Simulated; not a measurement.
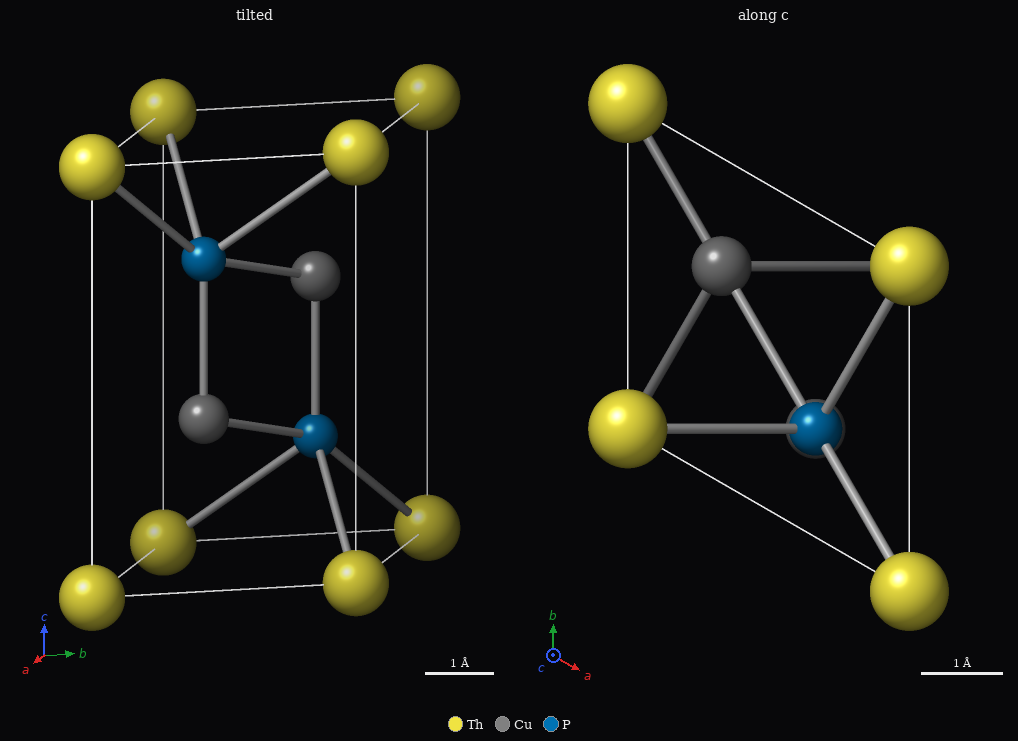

Shown here is a ball-and-stick view of the crystal, taken slightly off an axis and along the c axis. The frame is the conventional unit cell; atoms at its boundary are shown with their periodic copies.

ThCu₂P₂, CaAl₂Si₂ type, space group P-3m1 (No. 164), a = 4.023 Å, b = 4.023 Å, c = 6.490 Å, α = 90.00°, β = 90.00°, γ = 120.00°. It goes back to a structure as deposited in the Crystallography Open Database. Earlier steps of the study may have refined or changed the cell and positions. The program was used for an electronic-structure calculation on it.

This one geometry was computed with an electronic-structure code (DFT, plane waves, PAW) at three levels of theory: PBE, r2SCAN and HSE06.

How does the band gap change with the level of theory?

PBE: a gap of 0.12 eV, indirect; r2SCAN: a gap of 0.26 eV on the k-mesh; HSE06: a gap of 0.42 eV on the k-mesh.

Collect the results in a table.

| level | cutoff (eV) | k-mesh of the run's cell | gap (eV) | pressure (GPa) |
| --- | --- | --- | --- | --- |
| PBE | 420 | 8×8×6 | 0.12 | 0.0 |
| r2SCAN | 500 | 8×8×6 | 0.26 | -0.8 |
| HSE06 | 420 | 6×6×4 | 0.42 | 0.0 |

Gaps are taken on the k-mesh or band path of each run.

Wall-clock times with 5 atoms in the input: r2SCAN single point, 7.7 s; PBE single point, 21 s; HSE06 single point, 56 s. They ran on 4 threads of Arm Neoverse V2. This isn't a like-for-like benchmark. The hosts were shared with other jobs. The program was a development build.
